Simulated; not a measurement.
# Bi2Pt: properties at the relaxed cell

Aim: for Bi2Pt, relax it again with other functionals.

Computed with an electronic-structure code (DFT PBE, scalar-relativistic, plane waves, PAW, unless a step's input says otherwise).

### Step 1. Starting point

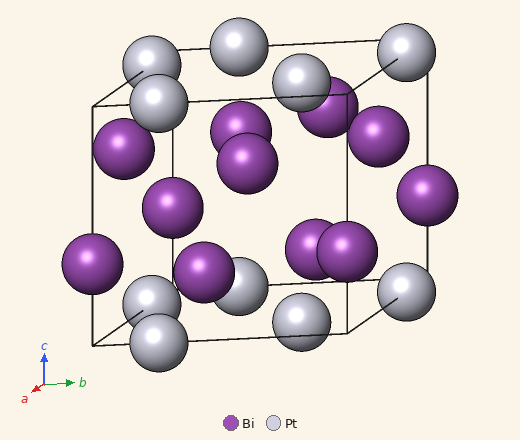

Start, viewed slightly off an axis; bismuth purple, platinum light grey. Atoms on the faces are drawn again on the opposite ones.

As a file:

```xyz
9
Lattice="6.6818 0.0000 0.0000 -3.3409 5.7866 0.0000 0.0000 0.0000 6.3077" Properties=species:S:1:pos:R:3 pbc="T T T"
Bi    0.0000    0.0000    2.1571
Bi    3.3409    1.9289    1.3354
Bi    0.0000    3.8577    1.3354
Bi    4.0646    0.0000    4.6110
Bi   -2.0323    3.5200    4.6110
Bi    1.3086    2.2666    4.6110
Pt    1.7419    0.0000    6.3074
Pt   -0.8709    1.5085    6.3074
Pt    2.4699    4.2781    6.3074
```

It goes back to an entry of the Materials Project.

This cell was relaxed beforehand with the same method: volume 27.10 Å³/atom, gap on the mesh none (metal).

### Step 2. The cell under PBEsol

Contents of input.yaml:

```yaml
crystal:
  lattice:
    - [6.681775979, 0.0, 0.0]
    - [-3.3408879895, 5.7865877402, 0.0]
    - [0.0, 0.0, 6.3077022845]
  atoms:
    - { symbol: Bi, position: [0.0, 0.0, 0.3419846858] }
    - { symbol: Bi, position: [0.6666666667, 0.3333333333, 0.2117070879] }
    - { symbol: Bi, position: [0.3333333333, 0.6666666667, 0.2117070879] }
    - { symbol: Bi, position: [0.6083080808, 0.0, 0.7310076943] }
    - { symbol: Bi, position: [0.0, 0.6083080808, 0.7310076943] }
    - { symbol: Bi, position: [0.3916919192, 0.3916919192, 0.7310076943] }
    - { symbol: Pt, position: [0.2606911663, 0.0, 0.9999590185] }
    - { symbol: Pt, position: [0.0, 0.2606911663, 0.9999590185] }
    - { symbol: Pt, position: [0.7393088337, 0.7393088337, 0.9999590185] }
basis:
  ecutwfc: 420
kpoints:
  mp_grid: { grid: [6, 6, 6] }
hamiltonian:
  xc: pbesol
scf:
  occupations: { method: gaussian, width: 0.1 }
output:
  forces: true
  stress: true
  eigenvalues: true
relax:
  adjacent_minimum: "off"
  f_tol: 0.005
  max_steps: 50
  cell: { stress_tol: 0.05 }
```

Run with:

```console
$ dft run input.yaml --threads 4 --pin off --max-ram 10240MiB --backend cpu --events-out ev --progress --plain --runs-dir out
```

Log:

```text
Warning: RAYON_NUM_THREADS=4 ignored (pool sized by the plan → 4); use --threads N
Engine: dft, x86_64-unknown-linux-gnu
Pseudopotentials: kind: paw
Pseudopotential: Bi, paw, valence charge 15, recommended cutoff 420 eV (normal), Bi.paw
Pseudopotential: Pt, paw, valence charge 18, recommended cutoff 420 eV (normal), Pt.paw
Functional definition: PBEsol
  exchange = pbesol_x
  correlation = pbesol_c
Crystal: 9 atoms, lattice volume = 243.885 Å³
Basis set: ecut = 420 eV, 4797 PW (Γ), exchange–correlation on 90×90×90 points (8 copies of the dense FFT grid, shifted against one another)
Bands: 87, of which v1, the nominal top of the filled ones, is band 72 counted from 1 (71 counted from 0)
Symmetry: 6 space group operations
Space group: P31m (ITA 157), of the structure as read, at distance tolerance 6.2e-5 Å
k-points: 34 of 216 (time reversal used)
Non-local potential: Bi, projectors of the file, l = 0: 2, l = 1: 2, l = 2: 2, l = 3: 2
Non-local potential: Pt, projectors of the file, l = 0: 3, l = 1: 2, l = 2: 2, l = 3: 1
PAW form: soft (Blöchl's): semilocal exchange-correlation on the pseudo side does not see the compensation charge
PAW frozen core: Bi, regenerated for the run's functional, and the local potential with it (the file was generated under x = pbe(κ = 0.804, μ = 0.2195149727645171), c = pbe(β = 0.06672455060314922))
PAW frozen core: Pt, regenerated for the run's functional, and the local potential with it (the file was generated under x = pbe(κ = 0.804, μ = 0.2195149727645171), c = pbe(β = 0.06672455060314922))
PAW one-centre angular grid: Bi, 590 points (default); XC on 64 Gauss nodes
PAW one-centre angular grid: Pt, 590 points (default); XC on 64 Gauss nodes
Initial density: superposition of atomic densities (neutral atoms: chi_scale 0, normalization atom), corrected by the library's trained network
Initial wavefunctions: pseudopotential atomic-orbital guess
Functional: x = pbesol(κ = 0.804, μ = 0.12345679012345678), c = pbesol(β = 0.046)
SCF iter   1: F=—  HF=-110605.416237 eV  |F-HF|=—  |Δ(HF+E_count)|=         —  Δρ=4.34e-3  dr2=5.60e-2  ethr=1.77e-3  ⟨swp⟩=6.4  Hψ=11130  notcnv=0  defer=52
preconditioner: auto → Kerker (q_TF=auto, 2.499 Å⁻¹)  [metal: Δε(μ)=0.054 eV  Ē_g=16.938 eV  σ=0.100 eV  W_gap=0.29  n_scr=70 (ndim 8)  ℏωp=26.0 eV  f_vac=0.003  D(μ)=3.67/eV (n_scr^D=20)]
SCF iter   2: F=—  HF=-110605.411209 eV  |F-HF|=—  |Δ(HF+E_count)|=   5.03e-3  Δρ=2.24e-3  dr2=1.50e-2  ethr=3.89e-5  ⟨swp⟩=1.7  Hψ=3520  notcnv=0  defer=60
SCF iter   3: F=—  HF=-110605.409003 eV  |F-HF|=—  |Δ(HF+E_count)|=   2.21e-3  Δρ=4.15e-4  dr2=4.97e-4  ethr=1.04e-5  ⟨swp⟩=2.0  Hψ=3608  notcnv=0  defer=60
SCF iter   4: F=—  HF=-110605.408985 eV  |F-HF|=—  |Δ(HF+E_count)|=   1.74e-5  Δρ=1.34e-4  dr2=8.73e-5  ethr=3.45e-7  ⟨swp⟩=2.2  Hψ=5136  notcnv=0  defer=60
SCF iter   5: F=—  HF=-110605.408765 eV  |F-HF|=—  |Δ(HF+E_count)|=   2.20e-4  Δρ=4.82e-5  dr2=9.54e-6  ethr=6.06e-8  ⟨swp⟩=2.0  Hψ=3537  notcnv=0  defer=60
SCF iter   6: F=—  HF=-110605.408764 eV  |F-HF|=—  |Δ(HF+E_count)|=   1.21e-6  Δρ=1.45e-5  dr2=1.08e-6  ethr=6.63e-9  ⟨swp⟩=2.0  Hψ=4445  notcnv=0  defer=60
SCF iter   7: F=—  HF=-110605.408764 eV  |F-HF|=—  |Δ(HF+E_count)|=   1.22e-7  Δρ=4.23e-6  dr2=1.02e-7  ethr=7.51e-10  ⟨swp⟩=2.0  Hψ=3727  notcnv=0  defer=60
SCF iter   8: F=-110605.408764 eV  HF=-110605.408764 eV  |F-HF|=5.11e-9  |Δ(HF+E_count)|=   1.01e-8  Δρ=1.28e-6  dr2=9.94e-9  ethr=6.94e-11  ⟨swp⟩=10.2  Hψ=12397  notcnv=0
SCF 1 converged in 8 iterations: F = -110605.408764 eV  dr2 = 9.94e-9
relax step   1: F+E_penalty+E_count = -110605.40876396 eV  Δ(F+E_penalty+E_count) = +0.000e0 eV  max|allowed force component| = 3.330e-1 eV/Å  Δτ_max = 0.0000 Å  P = -3.948 GPa  Ω = 243.885 Å³  (8 SCF iters, dr2 threshold 1.00e-7 eV, accepted)
[... from here on, the SCF cycles and remarks between the steps are left out ...]
relax step   2: F+E_penalty+E_count = -110605.18355124 eV  Δ(F+E_penalty+E_count) = +2.252e-1 eV  max|allowed force component| = 9.373e-1 eV/Å  Δτ_max = 0.0815 Å  P = +8.215 GPa  Ω = 212.530 Å³  energy of the carried Pulay correction = +7.805e-3 eV  (7 SCF iters, dr2 threshold 9.00e-7 eV, rejected (line search))
relax step   3: F+E_penalty+E_count = -110605.56131256 eV  Δ(F+E_penalty+E_count) = -1.525e-1 eV  max|allowed force component| = 2.220e-2 eV/Å  Δτ_max = 0.0322 Å  P = -0.723 GPa  Ω = 232.890 Å³  energy of the carried Pulay correction = +2.620e-3 eV  (11 SCF iters, accepted)
relax step   4: F+E_penalty+E_count = -110605.54660999 eV  Δ(F+E_penalty+E_count) = +1.470e-2 eV  max|allowed force component| = 5.511e-2 eV/Å  Δτ_max = 0.0537 Å  P = +1.490 GPa  Ω = 224.350 Å³  energy of the carried Pulay correction = +4.739e-3 eV  (6 SCF iters, dr2 threshold 9.00e-7 eV, rejected (line search))
relax step   5: F+E_penalty+E_count = -110605.56942714 eV  Δ(F+E_penalty+E_count) = -8.115e-3 eV  max|allowed force component| = 2.321e-2 eV/Å  Δτ_max = 0.0301 Å  P = -0.008 GPa  Ω = 229.825 Å³  energy of the carried Pulay correction = +3.372e-3 eV  (9 SCF iters, accepted)
relax step   6: F+E_penalty+E_count = -110605.56954698 eV  Δ(F+E_penalty+E_count) = -1.198e-4 eV  max|allowed force component| = 2.468e-2 eV/Å  Δτ_max = 0.0069 Å  P = +0.007 GPa  Ω = 229.628 Å³  energy of the carried Pulay correction = +3.420e-3 eV  (6 SCF iters, dr2 threshold 3.37e-8 eV, accepted)
relax step   7: F+E_penalty+E_count = -110605.56976046 eV  Δ(F+E_penalty+E_count) = -2.135e-4 eV  max|allowed force component| = 3.896e-4 eV/Å  Δτ_max = 0.0028 Å  P = +0.001 GPa  Ω = 229.710 Å³  energy of the carried Pulay correction = +3.400e-3 eV  (6 SCF iters, dr2 threshold 3.81e-8 eV, accepted)
relax step   8: F+E_penalty+E_count = -110605.56610866 eV  Δ(F+E_penalty+E_count) = +3.652e-3 eV  max|allowed force component| = 8.079e-4 eV/Å  Δτ_max = 0.0000 Å  P = +0.006 GPa  Ω = 229.710 Å³  stress off target by 8.73e-3 GPa  SCF on the basis re-selected at this cell (its energy is not comparable with the rows above)  (6 SCF iters)
basis re-selected at this cell: Δ(F+E_penalty+E_count) = +3.652e-3 eV, ΔP = +0.006 GPa vs the last step (what re-selecting the basis moved, of the pressure what is left beyond the Pulay correction that the steps carried, after the strain that the cell walked since its last selection, with what the two solves' SCF thresholds leave and, on support functions, any second-order correction that the steps lacked; it is no measure of the basis error at this ecutwfc). This SCF's stress stands 8.73e-3 GPa from its target on what of the cell is left free (relax.cell.stress_tol is 5.00e-2 GPa) and its largest allowed force component is 8.08e-4 eV/Å (relax.f_tol is 5.00e-3 eV/Å): within both
SCF converged after 6 iterations
Free energy (F): -110605.566109 eV
Harris-Foulkes:  -110605.566109 eV  (|F-HF|=2.91e-11)
Internal energy: -110605.548649 eV  (E = F + TS)
E sigma→0 (E₀):  -110605.557379 eV
Entropy (-TS):   -0.017460 eV (-1.940 meV/atom)
Fermi energy:    13.977978 eV
--- Per-component energies (eV) ---
  E_band       = -1190.652816
  E_kinetic    = 3737.701387
  E_local      = -16167.674570  (includes V_loc(G=0)·N_el)
  E_nonlocal   = 3983.964348
  E_hartree    = 5817.472610
  E_xc         = -1684.739125
  E_vxc        = -1775.187223  (∫ρ·V_xc dr)
  E_paw        = -91011.261253  (= ΣΔE_a)
  E_vpaw       = -2604.400060  (= ΣTr[D̂ρ^β])
  E_aug_tail   = -0.002211  (compensation charges beyond the density's cutoff)
  E_ewald      = -15282.409291
  E_core_change = 1.399457  (= ΣΔE_core)
  E_smearing   = -0.017460  (= −TS)
  E_closure    = 0.000000  (closes the sum)
  Σ components = -110605.566109   (vs F -110605.566109, Δ=0.00e0)
--- Forces (eV/Å), atoms counted from 1 ---
  atom   1  Bi    -0.00000000     0.00000000     0.00080794
  atom   2  Bi     0.00000000    -0.00000000     0.00055213
  atom   3  Bi     0.00000000     0.00000000     0.00055213
  atom   4  Bi    -0.00036735     0.00000000    -0.00014056
  atom   5  Bi     0.00018368    -0.00031814    -0.00014056
  atom   6  Bi     0.00018368     0.00031814    -0.00014056
  atom   7  Pt    -0.00029519     0.00000000    -0.00049674
  atom   8  Pt     0.00014760    -0.00025565    -0.00049674
  atom   9  Pt     0.00014760     0.00025565    -0.00049674
  max |Σ_I F_I| component: 3.13e-7 eV/Å
--- Stress (GPa, compression-positive) ---
        0.008725       0.000000      -0.000000
        0.000000       0.008725       0.000000
       -0.000000       0.000000       0.001284
  P = ⅓ Tr σ = 0.0062 GPa (0.062 kbar)
--- Band table (eV; the first three rows and the last of 34) ---
  k-point 0: bands = ["-84.5781", "-84.5747", "-84.5747", "-38.8788", "-38.8314", "-38.8314", "-38.7882", "-38.7882", "-38.7626", "-38.7466", "-38.7147", "-38.7147", "-8.9604", "-8.9604", "-8.9523", "-8.9331", "-8.9305", "-8.9305", "-8.9126", "-8.9126", "-8.8795", "-8.8706", "-8.8699", "-8.8699", "-8.8661", "-8.8597", "-8.8597", "-8.8539", "-8.8539", "-8.8453", "-8.8453", "-8.8362", "-8.8261", "-8.8261", "-8.8200", "-8.8152", "-8.8152", "-8.8042", "-8.8042", "-8.7964", "-8.7939", "-8.7939", "0.5542", "3.0560", "3.2623", "3.3567", "3.4348", "3.4348", "7.6696", "8.4663", "8.4663", "9.1546", "9.1729", "9.2870", "9.2870", "9.8339", "10.0064", "10.0064", "10.3737", "10.3737", "10.6711", "10.6711", "11.0807", "11.1525", "11.4639", "11.4639", "12.4815", "12.7378", "13.0167", "13.0167", "13.3922", "13.3922", "14.2179", "14.2179", "14.6400", "14.6421", "15.6972", "15.6972", "17.3757", "17.3757", "17.4412", "18.1177", "18.1177", "18.3999", "19.4143", "22.0390", "22.0390"]
[... 3 lines left out ...]
--- Relaxed structure (7 steps of the walk, 5 accepted, 1 SCFs on fresh bases) ---
  F+E_penalty+E_count = -110605.56610866 eV   max|allowed force component| = 8.079e-4 eV/Å   (the final SCF, on the basis selected at the relaxed cell)
  cell:  # Å, volume = 229.7102 Å³
    - [6.581073295177698, 1.991042786415759e-33, 1.0985269763613773e-32]
    - [-3.290536647588849, 5.699376657791253, 9.454130471752459e-18]
    - [1.0369334583127673e-32, 1.0305527722373767e-17, 6.12429538710028]
  atoms:
    - { symbol: Bi, position: [-2.0704403632816585e-19, -3.8524139274783463e-19, 0.3515345088547908] }
    - { symbol: Bi, position: [0.666666666666667, 0.33333333333333337, 0.21500933543179354] }
    - { symbol: Bi, position: [0.33333333333333337, 0.6666666666666669, 0.21500933543179354] }
    - { symbol: Bi, position: [0.6066377173336834, 2.097645749366617e-19, 0.7258077998662269] }
    - { symbol: Bi, position: [5.485495382128218e-17, 0.6066377173336835, 0.7258077998662269] }
    - { symbol: Bi, position: [0.3933622826663166, 0.3933622826663166, 0.7258077998662269] }
    - { symbol: Pt, position: [0.2583237317182626, 7.45801914039123e-21, 0.9997741402276473] }
    - { symbol: Pt, position: [-9.038883317304173e-19, 0.2583237317182626, 0.9997741402276473] }
    - { symbol: Pt, position: [0.7416762682817375, 0.7416762682817375, 0.9997741402276473] }
```

Wall time 87 s (4 threads of Intel Xeon Platinum 8488C (Sapphire Rapids), shared host); peak memory 1.1 GiB.

Step by step:

| step | E - E(step 1) (eV/cell) | largest force component (eV/Å) | pressure (GPa) | volume (Å³) |
| --- | --- | --- | --- | --- |
| 1 | 0.0000 | 0.3330 | -3.95 | 243.89 |
| 2 | 0.2252 | 0.9373 | 8.22 | 212.53 |
| 3 | -0.1525 | 0.0222 | -0.72 | 232.89 |
| 4 | -0.1378 | 0.0551 | 1.49 | 224.35 |
| 5 | -0.1607 | 0.0232 | -0.01 | 229.82 |
| 6 | -0.1608 | 0.0247 | 0.01 | 229.63 |
| 7 | -0.1610 | 0.0004 | 0.00 | 229.71 |
| 8 | -0.1573 | 0.0008 | 0.01 | 229.71 |

Step 1 is the start. Step 8 repeats the geometry before it on a plane-wave basis chosen anew for that cell, so its energy need not be comparable with the rows above. Steps 2, 4 were tried and not accepted.

|  | before | after | change |
| --- | --- | --- | --- |
| a (Å) | 6.682 | 6.581 | -1.5 % |
| b (Å) | 6.682 | 6.581 | -1.5 % |
| c (Å) | 6.308 | 6.124 | -2.9 % |
| volume (Å³/atom) | 27.10 | 25.52 | -5.8 % |
| shortest distance (Å) | 2.773 | 2.744 | -1.0 % |
| space group (0.01 Å) | P31m | P31m | same |

Forces and stress were held to the start's 6 operations: a distortion of lower symmetry was not tested.

(Part 1 of 3 ends here.)
